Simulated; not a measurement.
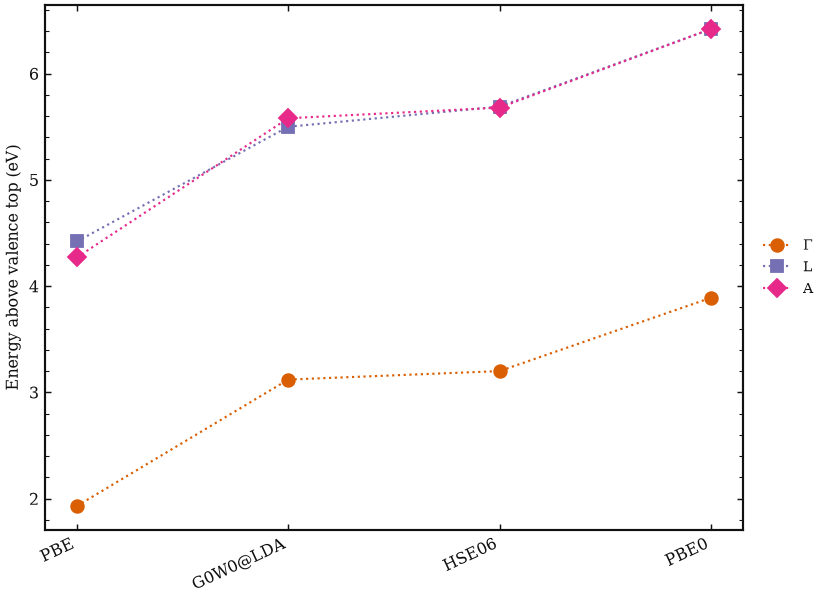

Lowest conduction level at each named k point, counted from the valence-band top at Γ, by several methods on one cell of wurtzite GaN, space group P6_3mc (No. 186), 4 atoms in the cell, relaxed with r2SCAN; a = 3.183 Å, c = 5.184 Å (hexagonal axes). All runs are without spin-orbit coupling and carry no moments. The cell is at 6 GPa in PBE.

```
  method  program  Γ (eV)  L (eV)  A (eV)
     PBE  unnamed    1.93    4.42    4.27
G0W0@LDA  unnamed    3.12    5.50    5.58
   HSE06  unnamed    3.20    5.69    5.68
    PBE0  unnamed    3.89    6.42    6.42
```

What does G0W0@HSE06 give? It was run as: HSE06, built-in PAW set, 6×6×4 k mesh, 420 eV cutoff, fixed occupations, G0W0 with empty bands 171, screening cutoff 140 eV and frequency treatment contour deformation.

It starts from HSE06, whose row gives 3.20 eV at Γ. G0W0@HSE06 gives 3.68 eV at Γ, 6.03 eV at L and 6.20 eV at A, which is +0.48 eV from HSE06 at Γ.

Does G0W0@HSE06 shift these levels rigidly from HSE06?

The shifts are +0.48 eV at Γ, +0.34 eV at L and +0.52 eV at A, and at points that aren't plotted +0.32 eV (M), +0.21 eV (K) and +0.44 eV (H): over the named points that both runs hold, a spread of 0.31 eV on a mean of 0.39 eV, so one shift doesn't describe them.

How do the methods rank at Γ?

From low to high: PBE 1.93, G0W0@LDA 3.12, HSE06 3.20, G0W0@HSE06 3.68, PBE0 3.89 eV. Too close to rank are G0W0@LDA against HSE06.

Settings. PBE: built-in PAW set, 12×12×6 k mesh, 420 eV cutoff, Fermi-Dirac smearing of 0.02 eV. G0W0@LDA: LDA, built-in PAW set, 6×6×4 k mesh, 420 eV cutoff, fixed occupations, G0W0 with empty bands 171, screening cutoff 140 eV and frequency treatment contour deformation. HSE06: built-in PAW set, 6×6×4 k mesh, 420 eV cutoff, fixed occupations. PBE0: built-in PAW set, 6×6×4 k mesh, 420 eV cutoff, fixed occupations.

These are five of the 12 methods that were run on this cell. G0W0@LDA, HSE06, G0W0@HSE06 and PBE0: the PAW data sets were made with another functional. G0W0@LDA and G0W0@HSE06: the filled d shell of Ga makes GW gaps converge slowly, so they lie under their value at the basis limit. G0W0@LDA and G0W0@HSE06: the k mesh is thin for GW. HSE06 and PBE0: the k mesh is thin for exact exchange. LDA, GGA and most meta-GGA functionals understate gaps. The GW values are at finite bands, cutoffs and mesh, short of the basis limit.

Time and hardware: 5 timed runs behind this (inputs of 4 atoms) needed 2.6 s to 4.8 min of wall time each (median 35 s), on 2 to 4 threads of Arm Neoverse N1 (where recorded). Among them: PBE band structure, 2.6 s on 2 threads; PBE0 single point, 32 s on 2 threads; HSE06 single point, 35 s on 2 threads. Launch command of the longest: `dft run input.yaml --threads 4 --pin off --max-ram 5529MiB --backend cpu --events-out ev --progress --plain --runs-dir out`. The times give a sense of scale, and aren't a controlled comparison. Some hosts were shared, so the times are rough. The program was a development build.
